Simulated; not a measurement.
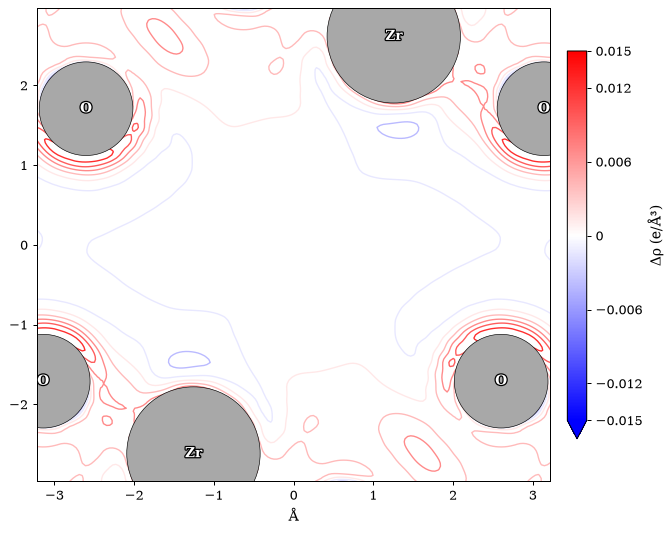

ZrO₂. Difference of the valence pseudo-densities of two functionals at the same geometry, on the (11̄0) plane of the calculation cell: one of BLYP and RPBE less the other.

Both computed with an electronic-structure code (plane waves, PAW), on the same k-point mesh. Grey discs cover the atomic cores.

Question: Which was subtracted from which, and what does the map show?

Answer: It is RPBE less BLYP. Against BLYP, RPBE gives more density around O (+0.007 e/Å³ on average at 0.7 Å from the nucleus) and a change of +0.006 e/Å³ at the midpoint of Zr–O.

Time and hardware: of two timed runs behind this, the shorter needed 7.8 s of wall time and the longer 7.9 s, on 4 threads of Intel Xeon Platinum 8488C (Sapphire Rapids). Shared hosts; development build.
